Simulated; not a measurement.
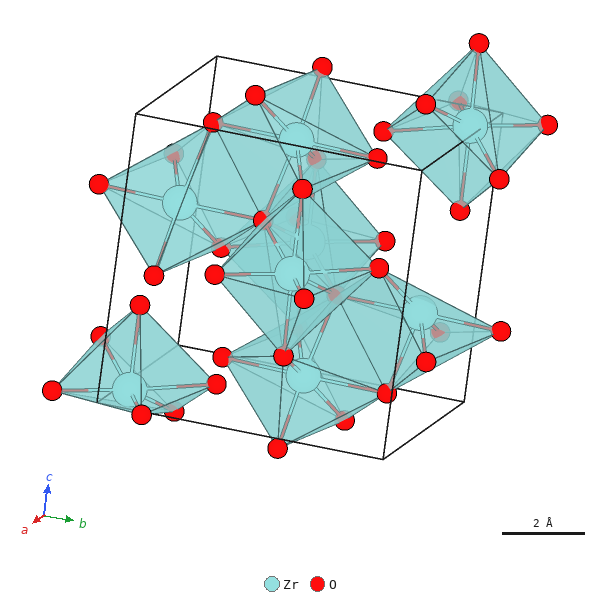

Figure 1. The structure (polyhedral view of the reduced cell, seen slightly off an axis; polyhedra are completed across the faces of the cell).

Zr₈O₁₅ (charge +1): field-gradient calculation (part 1 of 2)

Zr₈O₁₅ (defect cell, 23 atoms in the cell, total charge +1), computed with DFT, PBE, plane waves, PAW, spin-polarised.

The structure derives from an entry of the Crystallography Open Database. Some settings of this run were made unusual or wrong on purpose.

**Input file**
```yaml
crystal:
  lattice:
    - [-0.8477618041, 5.2023, 5.2551587544]
    - [4.3009381959, 0.0, 5.2551587544]
    - [5.1487, 5.2023, 0.0]
  atoms:
    - { symbol: Zr, position: [0.98625, 0.22275, 0.05345], spin: 0.5 }
    - { symbol: Zr, position: [0.48625, 0.72275, 0.55345] }
    - { symbol: Zr, position: [0.05345, 0.23755, 0.48625] }
    - { symbol: Zr, position: [0.55345, 0.73755, 0.98625], spin: 0.5 }
    - { symbol: Zr, position: [0.51375, 0.27725, 0.44655] }
    - { symbol: Zr, position: [0.01375, 0.77725, 0.94655] }
    - { symbol: Zr, position: [0.44655, 0.26245, 0.01375], spin: 0.5 }
    - { symbol: Zr, position: [0.94655, 0.76245, 0.51375] }
    - { symbol: O, position: [0.39305, 0.08615, 0.36285] }
    - { symbol: O, position: [0.89305, 0.58615, 0.86285] }
    - { symbol: O, position: [0.86285, 0.15795, 0.39305] }
    - { symbol: O, position: [0.36285, 0.65795, 0.89305] }
    - { symbol: O, position: [0.10695, 0.41385, 0.13715] }
    - { symbol: O, position: [0.60695, 0.91385, 0.63715] }
    - { symbol: O, position: [0.63715, 0.34205, 0.10695] }
    - { symbol: O, position: [0.13715, 0.84205, 0.60695] }
    - { symbol: O, position: [0.8042, 0.5421, 0.5273] }
    - { symbol: O, position: [0.0273, 0.1264, 0.8042] }
    - { symbol: O, position: [0.5273, 0.6264, 0.3042] }
    - { symbol: O, position: [0.1958, 0.4579, 0.4727] }
    - { symbol: O, position: [0.6958, 0.9579, 0.9727] }
    - { symbol: O, position: [0.4727, 0.3736, 0.6958] }
    - { symbol: O, position: [0.9727, 0.8736, 0.1958] }
magnetization:
  spin_polarized: true
total_charge: 1
kpoints:
  mp_grid: { grid: [3, 3, 3] }
scf:
  occupations: { method: fermi_dirac, width: 0.01 }
  max_iter: 75
hamiltonian:
  xc: pbe
  pseudopotentials: { kind: paw }
output:
  forces: true
  stress: true
  populations: true
  efg:
    quadrupole_moments_barn: { Zr: -0.176, O: -0.02558 }
    contact_densities: true
basis:
  ecutwfc: 30
```

Hardware: 1 thread of Arm Neoverse V1, 24 GiB of memory available, shared host.

Command:
```bash
dft run input.yaml --threads 1 --pin off --max-ram 3072MiB --backend cpu --events-out ev --progress --plain --runs-dir out
```

**The program's output**
```
Warning: basis.ecutwfc = 30 eV is below the records' recommended 420 eV, and the density's cutoff is lower with it unless basis.ecutrho_ratio is high enough to keep the records' density cutoff: compare with a run at a higher cutoff
Zr: output.efg is read without spin–orbit coupling, which moves field gradients at and beside such atoms by some per cent and up to a factor of two; PAW files take it under magnetization.noncollinear and magnetization.spin_orbit
Engine: dft, aarch64-unknown-linux-gnu
Pseudopotentials: kind: paw
Pseudopotential: Zr, paw, valence charge 12, recommended cutoff 420 eV (normal), Zr.paw
Pseudopotential: O, paw, valence charge 6, recommended cutoff 420 eV (normal), O.paw
Functional definition: PBE
  parameter kappa = 0.804
  parameter beta = 0.06672455060314922
  exchange = pbe_x(kappa = kappa, mu = beta*pi^2/3)
  correlation = pbe_c(beta = beta)
Crystal: 23 atoms, lattice volume = 281.520 Å³
Basis set: ecut = 30 eV, 109 PW (Γ), exchange–correlation on 30×30×30 points (8 copies of the dense FFT grid, shifted against one another)
Bands: 99, of which v1, the nominal top of the filled ones, is band 93 counted from 1 (92 counted from 0)
Symmetry: 1 space group operations
Space group: P1 (ITA 1), of the structure as read, at distance tolerance 6.6e-5 Å
Magnetic group: BNS 1.1 (UNI 1), of the structure as read, at distance tolerance 6.6e-5 Å
k-points: 14 of 27 (time reversal used)
Non-local potential: Zr, projectors of the file, l = 0: 3, l = 1: 2, l = 2: 2, l = 3: 2
Non-local potential: O, projectors of the file, l = 0: 2, l = 1: 2, l = 2: 1
PAW form: soft (Blöchl's): semilocal exchange-correlation on the pseudo side does not see the compensation charge
PAW one-centre angular grid: Zr, 590 points (default); XC on 64 Gauss nodes
PAW one-centre angular grid: O, 110 points (default); XC on 64 Gauss nodes
Initial density: superposition of atomic densities (chi_scale 0.1, normalization cell, long waves kept (reshape's long-wave potential 0.10 eV rms))
Starting moments: Σ|m| = 1.5 μB on 3 of 23 sites
Initial wavefunctions: pseudopotential atomic-orbital guess
Functional: x = pbe(κ = 0.804, μ = 0.2195149727645171), c = pbe(β = 0.06672455060314922)
SCF iter   1: F=—  HF=-39310.283796 eV  |F-HF|=—  |Δ(HF+E_count)|=         —  Δρ=4.86e-1 (↑4.86e-1 ↓4.84e-1)  dr2=2.81e3  dr2_m=1.01e-1  M=0.088 μB ∫|m|=0.094 μB  β_m=0.30  ethr=3.10e-3  ⟨swp⟩=1.0  Hψ=2918  notcnv=0
Mixer restart at iter 1: flushing history
preconditioner: auto → none  [metal: Δε(μ)=0.010 eV  Ē_g=15.425 eV  σ=0.010 eV  W_gap=0.23  n_scr=70 (ndim 8)  ℏωp=28.8 eV  f_vac=0.158  D(μ)=6.05/eV (n_scr^D=34)  sad-step TF]
SCF iter   2: F=—  HF=-38723.577678 eV  |F-HF|=—  |Δ(HF+E_count)|=    5.87e2  Δρ=3.97e-1 (↑3.97e-1 ↓3.95e-1)  dr2=1.97e3  dr2_m=4.83e-2  M=0.269 μB ∫|m|=0.271 μB  β_m=0.50  ethr=3.10e-3  ⟨swp⟩=1.0  Hψ=2918  notcnv=0
preconditioner: auto → Kerker (q_TF=auto, 2.544 Å⁻¹)  [metal: Δε(μ)=0.007 eV  Ē_g=11.091 eV  σ=0.010 eV  W_gap=0.18  n_scr=70 (ndim 8)  ℏωp=24.0 eV  f_vac=0.044  D(μ)=9.82/eV (n_scr^D=70)]
spin=Collinear: Kerker preconditioning applied to the charge; magnetization (m = ρ↑ − ρ↓) channel mixes plain (no charge-response kernel on spin).
SCF iter   3: F=—  HF=-37450.588052 eV  |F-HF|=—  |Δ(HF+E_count)|=    1.27e3  Δρ=1.10e-1 (↑1.09e-1 ↓1.10e-1)  dr2=2.42e2  dr2_m=2.23e-3  M=0.248 μB ∫|m|=0.260 μB  β_m=0.82  ethr=3.10e-3  ⟨swp⟩=1.3  Hψ=4636  notcnv=0
SCF iter   4: F=—  HF=-37280.699039 eV  |F-HF|=—  |Δ(HF+E_count)|=    1.70e2  Δρ=2.69e-2 (↑2.68e-2 ↓2.69e-2)  dr2=1.95e1  dr2_m=1.57e-3  M=0.112 μB ∫|m|=0.129 μB  β_m=0.91  ethr=3.10e-3  ⟨swp⟩=1.0  Hψ=2918  notcnv=0
SCF iter   5: F=—  HF=-37269.255157 eV  |F-HF|=—  |Δ(HF+E_count)|=    1.14e1  Δρ=9.63e-3 (↑9.61e-3 ↓9.63e-3)  dr2=3.38e0  dr2_m=2.58e-4  M=0.050 μB ∫|m|=0.074 μB  β_m=0.96  ethr=3.10e-3  ⟨swp⟩=1.0  Hψ=2918  notcnv=0
SCF iter   6: F=—  HF=-37267.499823 eV  |F-HF|=—  |Δ(HF+E_count)|=    1.76e0  Δρ=3.54e-3 (↑3.54e-3 ↓3.52e-3)  dr2=5.37e-1  dr2_m=3.42e-5  M=0.042 μB ∫|m|=0.067 μB  β_m=0.98  ethr=1.82e-3  ⟨swp⟩=1.2  Hψ=2927  notcnv=0
SCF iter   7: F=—  HF=-37267.167501 eV  |F-HF|=—  |Δ(HF+E_count)|=   3.32e-1  Δρ=1.45e-3 (↑1.45e-3 ↓1.45e-3)  dr2=1.00e-1  dr2_m=9.23e-6  M=0.044 μB ∫|m|=0.064 μB  β_m=0.99  ethr=2.90e-4  ⟨swp⟩=1.2  Hψ=3021  notcnv=0  defer=2
preconditioner: auto → Resta (q_TF=auto, 2.544 Å⁻¹)  ε∞=3.3  [insulator: Δε(μ)=0.027 eV  Ē_g=10.717 eV  σ=0.010 eV  W_gap=0.59  n_scr=70 (ndim 8)  ℏωp=16.4 eV  f_vac=0.000  D(μ)=2.56/eV (n_scr^D=14)  ε∞_Penn≈3.3]
spin=Collinear: Resta preconditioning applied to the charge; magnetization (m = ρ↑ − ρ↓) channel mixes plain (no charge-response kernel on spin).
SCF iter   8: F=—  HF=-37267.102404 eV  |F-HF|=—  |Δ(HF+E_count)|=   6.51e-2  Δρ=6.16e-4 (↑6.16e-4 ↓6.05e-4)  dr2=1.47e-2  dr2_m=5.03e-6  M=0.053 μB ∫|m|=0.068 μB  β_m=0.99  ethr=5.41e-5  ⟨swp⟩=1.9  Hψ=3511  notcnv=0  defer=20
SCF iter   9: F=—  HF=-37267.095704 eV  |F-HF|=—  |Δ(HF+E_count)|=   6.70e-3  Δρ=2.18e-4 (↑2.18e-4 ↓2.06e-4)  dr2=1.47e-3  dr2_m=2.45e-6  M=0.057 μB ∫|m|=0.071 μB  β_m=1.00  ethr=7.92e-6  ⟨swp⟩=1.9  Hψ=4035  notcnv=0  defer=25
SCF iter  10: F=—  HF=-37267.095125 eV  |F-HF|=—  |Δ(HF+E_count)|=   5.79e-4  Δρ=9.21e-5 (↑8.65e-5 ↓9.21e-5)  dr2=2.74e-4  dr2_m=1.07e-6  M=0.062 μB ∫|m|=0.075 μB  β_m=1.00  ethr=7.92e-7  ⟨swp⟩=1.9  Hψ=3656  notcnv=0  defer=25
SCF iter  11: F=—  HF=-37267.095030 eV  |F-HF|=—  |Δ(HF+E_count)|=   9.49e-5  Δρ=2.69e-5 (↑2.69e-5 ↓2.34e-5)  dr2=2.19e-5  dr2_m=1.61e-7  M=0.063 μB ∫|m|=0.076 μB  β_m=1.00  ethr=1.48e-7  ⟨swp⟩=1.9  Hψ=3244  notcnv=0  defer=25
SCF iter  12: F=—  HF=-37265.071688 eV  |F-HF|=—  |Δ(HF+E_count)|=    2.02e0  Δρ=1.37e-3 (↑1.37e-3 ↓1.27e-3)  dr2=5.18e-2  dr2_m=1.22e-4  M=0.027 μB ∫|m|=0.034 μB  β_m=1.00  ethr=1.19e-8  ⟨swp⟩=4.3  Hψ=11196  notcnv=0  defer=29
SCF iter  13: F=—  HF=-37265.071682 eV  |F-HF|=—  |Δ(HF+E_count)|=   6.45e-6  Δρ=1.37e-3 (↑1.37e-3 ↓1.27e-3)  dr2=5.17e-2  dr2_m=1.22e-4  M=0.027 μB ∫|m|=0.034 μB  β_m=0.94  ethr=1.19e-8  ⟨swp⟩=1.0  Hψ=2847  notcnv=0  defer=20
SCF iter  14: F=—  HF=-37265.071681 eV  |F-HF|=—  |Δ(HF+E_count)|=   5.98e-7  Δρ=1.37e-3 (↑1.37e-3 ↓1.27e-3)  dr2=5.19e-2  dr2_m=1.22e-4  M=0.028 μB ∫|m|=0.034 μB  β_m=0.55  ethr=1.19e-8  ⟨swp⟩=1.5  Hψ=2818  notcnv=0  defer=20
SCF iter  15: F=—  HF=-37265.071651 eV  |F-HF|=—  |Δ(HF+E_count)|=   2.98e-5  Δρ=1.37e-3 (↑1.37e-3 ↓1.27e-3)  dr2=5.18e-2  dr2_m=1.22e-4  M=0.028 μB ∫|m|=0.034 μB  β_m=0.33  ethr=1.19e-8  ⟨swp⟩=1.0  Hψ=2772  notcnv=0  defer=20
SCF iter  16: F=—  HF=-37265.071672 eV  |F-HF|=—  |Δ(HF+E_count)|=   2.11e-5  Δρ=1.37e-3 (↑1.37e-3 ↓1.27e-3)  dr2=5.19e-2  dr2_m=1.22e-4  M=0.028 μB ∫|m|=0.034 μB  β_m=0.19  ethr=1.19e-8  ⟨swp⟩=1.0  Hψ=2772  notcnv=0  defer=20
SCF iter  17: F=—  HF=-37265.071652 eV  |F-HF|=—  |Δ(HF+E_count)|=   2.05e-5  Δρ=1.37e-3 (↑1.37e-3 ↓1.27e-3)  dr2=5.18e-2  dr2_m=1.22e-4  M=0.028 μB ∫|m|=0.034 μB  β_m=0.11  ethr=1.19e-8  ⟨swp⟩=1.0  Hψ=2772  notcnv=0  defer=20
SCF iter  18: F=—  HF=-37265.071658 eV  |F-HF|=—  |Δ(HF+E_count)|=   6.12e-6  Δρ=1.37e-3 (↑1.37e-3 ↓1.27e-3)  dr2=5.18e-2  dr2_m=1.22e-4  M=0.028 μB ∫|m|=0.034 μB  β_m=0.06  ethr=1.19e-8  ⟨swp⟩=1.0  Hψ=2772  notcnv=0  defer=20
SCF iter  19: F=—  HF=-37265.071659 eV  |F-HF|=—  |Δ(HF+E_count)|=   1.39e-6  Δρ=1.37e-3 (↑1.37e-3 ↓1.27e-3)  dr2=5.18e-2  dr2_m=1.22e-4  M=0.028 μB ∫|m|=0.034 μB  β_m=0.00  ethr=1.19e-8  ⟨swp⟩=1.0  Hψ=2772  notcnv=0  defer=20
SCF iter  20: F=—  HF=-37265.070800 eV  |F-HF|=—  |Δ(HF+E_count)|=   8.59e-4  Δρ=1.33e-3 (↑1.33e-3 ↓1.24e-3)  dr2=4.84e-2  dr2_m=1.18e-4  M=0.030 μB ∫|m|=0.037 μB  β_m=0.01  ethr=1.19e-8  ⟨swp⟩=2.0  Hψ=3901  notcnv=0  defer=20
SCF iter  21: F=—  HF=-37265.068593 eV  |F-HF|=—  |Δ(HF+E_count)|=   2.21e-3  Δρ=1.24e-3 (↑1.24e-3 ↓1.15e-3)  dr2=4.04e-2  dr2_m=9.75e-5  M=0.033 μB ∫|m|=0.040 μB  β_m=0.10  ethr=1.19e-8  ⟨swp⟩=2.6  Hψ=4618  notcnv=0  defer=20
SCF iter  22: F=—  HF=-37265.065318 eV  |F-HF|=—  |Δ(HF+E_count)|=   3.28e-3  Δρ=1.08e-3 (↑1.08e-3 ↓1.01e-3)  dr2=3.01e-2  dr2_m=7.52e-5  M=0.033 μB ∫|m|=0.040 μB  β_m=0.26  ethr=1.19e-8  ⟨swp⟩=2.6  Hψ=4908  notcnv=0  defer=24
SCF iter  23: F=—  HF=-37265.059670 eV  |F-HF|=—  |Δ(HF+E_count)|=   5.65e-3  Δρ=7.48e-4 (↑7.48e-4 ↓6.98e-4)  dr2=1.39e-2  dr2_m=3.73e-5  M=0.031 μB ∫|m|=0.036 μB  β_m=0.82  ethr=1.19e-8  ⟨swp⟩=3.0  Hψ=6310  notcnv=0  defer=28
SCF iter  24: F=—  HF=-37265.054439 eV  |F-HF|=—  |Δ(HF+E_count)|=   5.23e-3  Δρ=6.05e-5 (↑5.70e-5 ↓6.05e-5)  dr2=7.29e-5  dr2_m=1.75e-6  M=0.010 μB ∫|m|=0.011 μB  β_m=0.91  ethr=1.19e-8  ⟨swp⟩=3.5  Hψ=8080  notcnv=0  defer=28
SCF iter  25: F=—  HF=-37265.054403 eV  |F-HF|=—  |Δ(HF+E_count)|=   3.62e-5  Δρ=2.37e-5 (↑2.25e-5 ↓2.37e-5)  dr2=1.23e-5  dr2_m=3.90e-7  M=0.009 μB ∫|m|=0.009 μB  β_m=0.96  ethr=1.19e-8  ⟨swp⟩=1.8  Hψ=3334  notcnv=0  defer=24
SCF iter  26: F=—  HF=-37265.054396 eV  |F-HF|=—  |Δ(HF+E_count)|=   6.98e-6  Δρ=1.11e-5 (↑1.11e-5 ↓7.61e-6)  dr2=7.45e-7  dr2_m=1.79e-7  M=0.006 μB ∫|m|=0.007 μB  β_m=0.98  ethr=6.67e-9  ⟨swp⟩=1.9  Hψ=3220  notcnv=0  defer=24
SCF iter  27: F=—  HF=-37265.054378 eV  |F-HF|=—  |Δ(HF+E_count)|=   1.81e-5  Δρ=6.81e-6 (↑6.26e-6 ↓6.81e-6)  dr2=2.21e-7  dr2_m=9.58e-8  M=0.005 μB ∫|m|=0.005 μB  β_m=0.99  ethr=4.03e-10  ⟨swp⟩=1.9  Hψ=4032  notcnv=0  defer=24
SCF iter  28: F=—  HF=-37265.054378 eV  |F-HF|=—  |Δ(HF+E_count)|=   4.89e-7  Δρ=4.57e-6 (↑4.57e-6 ↓4.34e-6)  dr2=1.43e-8  dr2_m=5.02e-8  M=0.004 μB ∫|m|=0.004 μB  β_m=0.99  ethr=1.20e-10  ⟨swp⟩=1.9  Hψ=3764  notcnv=0  defer=24
SCF iter  29: F=—  HF=-37265.054379 eV  |F-HF|=—  |Δ(HF+E_count)|=   3.44e-7  Δρ=3.05e-6 (↑3.05e-6 ↓3.05e-6)  dr2=3.02e-9  dr2_m=2.37e-8  M=0.002 μB ∫|m|=0.003 μB  β_m=1.00  ethr=7.73e-12  ⟨swp⟩=2.7  Hψ=5122  notcnv=0  defer=24
SCF iter  30: F=—  HF=-37265.054379 eV  |F-HF|=—  |Δ(HF+E_count)|=   2.60e-7  Δρ=1.34e-6 (↑1.29e-6 ↓1.34e-6)  dr2=2.21e-9  dr2_m=4.30e-9  M=0.001 μB ∫|m|=0.001 μB  β_m=1.00  ethr=1.63e-12  ⟨swp⟩=3.0  Hψ=5915  notcnv=0  defer=24
SCF iter  31: F=—  HF=-37265.054379 eV  |F-HF|=—  |Δ(HF+E_count)|=   5.55e-8  Δρ=1.62e-7 (↑1.62e-7 ↓1.54e-7)  dr2=4.12e-10  dr2_m=3.65e-11  M=0.000 μB ∫|m|=0.000 μB  β_m=1.00  ethr=1.19e-12  ⟨swp⟩=2.9  Hψ=5644  notcnv=0  defer=24
SCF iter  32: F=-37265.054379 eV  HF=-37265.054379 eV  |F-HF|=4.37e-11  |Δ(HF+E_count)|=  1.82e-10  Δρ=4.02e-8 (↑4.02e-8 ↓3.96e-8)  dr2=4.23e-11  dr2_m=1.03e-12  M=0.000 μB ∫|m|=0.000 μB  ethr=1.00e-12  ⟨swp⟩=1.0  Hψ=6391  notcnv=0
SCF 1 converged in 32 iterations: F = -37265.054379 eV  dr2 = 4.23e-11
  greatest PAW one-centre occupation: 0.942 electrons in one spin orbital (limit 2), on the Zr atom at site 4 (counted from 0), in its partial waves of l = 0
```

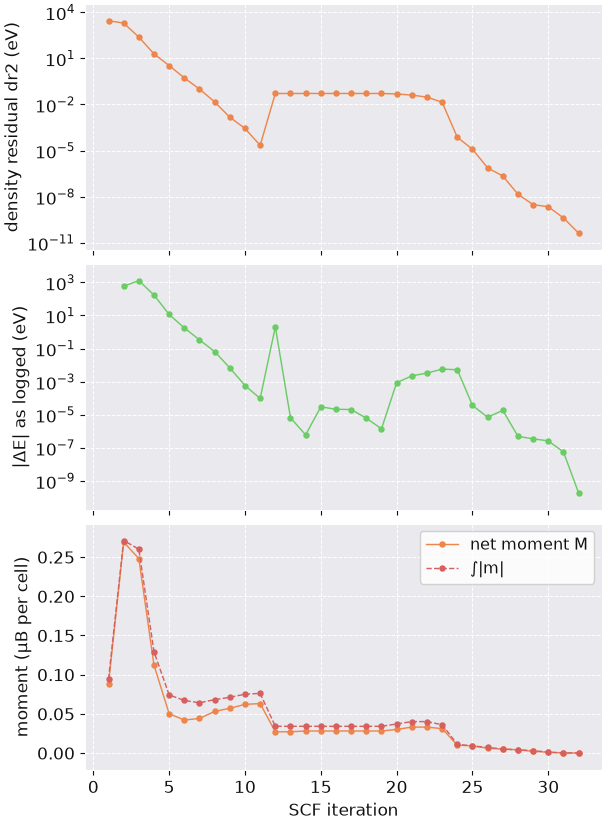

Figure 2. Convergence of the self-consistent field: density residual dr2, size of the energy change and magnetic moment against the SCF iteration. The residual lingers near 0.05 from about step 12 to 23 before it falls again. The net moment goes from 0.1 to 0.0 μB per cell, and ∫|m| falls to zero.

```
WARN: the starting moments were not kept: the SCF closed with an absolute magnetisation of 1.3e-5 μB, where they sum to 1.5 μB in size (3 sites). That is at most 0.1 of that sum. Measured as dr2_m measures the in/out step, that magnetisation stands 1.1e-11 eV from none, at or under the dr2_threshold of 1.0e-7 eV: it is no larger than a step whose dr2_m would equal this threshold. The system may hold no moment; this SCF shows only that its start led to no more than that. To try another start: raise the starting moments (crystal.atoms[].spin, magnetization.per_species, magnetization.initial_magnetization, or on a non-collinear deck that types none of these the spinor_matrix: blocks that start its atoms; where the total moment is fixed, keep their sum and leave initial_magnetization as it is; typed ones take the place of any that the run laid by itself, positive ones on a crystal's lanthanoids without a Hubbard term where scf.initial_density.shell_occupations: [] is typed) or, if the notice of its spin-set hold's release reads "site moments contracting" or "site moments show no strong build", lengthen the hold (scf.mixing.spin_hold: { on: { confirm: 4 } }). Each may lead to a state that holds a moment. A second SCF, from the converged charge density, with the starting moments and any scf.initial_density.shell_occupations laid on it anew, would have followed, and was not run: the deck does not ask for one (magnetization.retry_lost_moments is false, the default). To let it run, set magnetization.retry_lost_moments: true and run the deck again, where that key's refused combinations let it; where memory then withholds it, that run's warning says so.
SCF converged after 32 iterations
Magnetization: 0.0000 μB (92.5000 up, 92.5000 down)
Absolute magnetization: 0.0000 μB (∫|ρ↑−ρ↓|, with the PAW one-centre terms)
Spin contamination: 0.0000 ħ² per cell (⟨S²⟩ above its minimum at these occupations)
Per-site moments (μB) at R_I (Å): [(6.71041547769344e-8, 0.8513094550222682), (9.536094030322486e-9, 0.847398044192347), (5.705018649351381e-9, 0.8473980441923473), (4.2284045616539064e-8, 0.8473980441923472), (1.0835715616884567e-8, 0.8473980441923472), (1.6202686663623794e-8, 0.8473980441923473), (2.1396588582364858e-8, 0.8473980441923472), (7.800877526713702e-9, 0.8473980441923473), (2.822912474325304e-8, 0.887830660223284), (3.6446893152622676e-8, 0.8878306602232843), (3.449016990851953e-8, 0.8878306602232844), (5.155404548322026e-8, 0.8878306602232844), (2.528105686128093e-8, 0.8878306602232844), (4.740325606768674e-8, 0.8878306602232844), (1.6293412109638583e-8, 0.8878306602232843), (2.5202470102198615e-8, 0.887830660223284), (3.919748415935893e-8, 0.847398044192347), (7.836985533796641e-8, 0.8473980441923473), (4.8777051964351306e-8, 0.8473980441923472), (5.796118273627342e-9, 0.8473980441923472), (4.247920830190193e-8, 0.8473980441923473), (2.1990628274521064e-8, 0.8473980441923472), (8.074719226835556e-8, 0.8473980441923473)]
Free energy (F): -37265.054379 eV
Harris-Foulkes:  -37265.054379 eV  (|F-HF|=4.37e-11)
Internal energy: -37265.053348 eV  (E = F + TS)
E sigma→0 (E₀):  -37265.053864 eV
Entropy (-TS):   -0.001031 eV (-0.045 meV/atom)
Fermi energy:    38.341590 eV
```
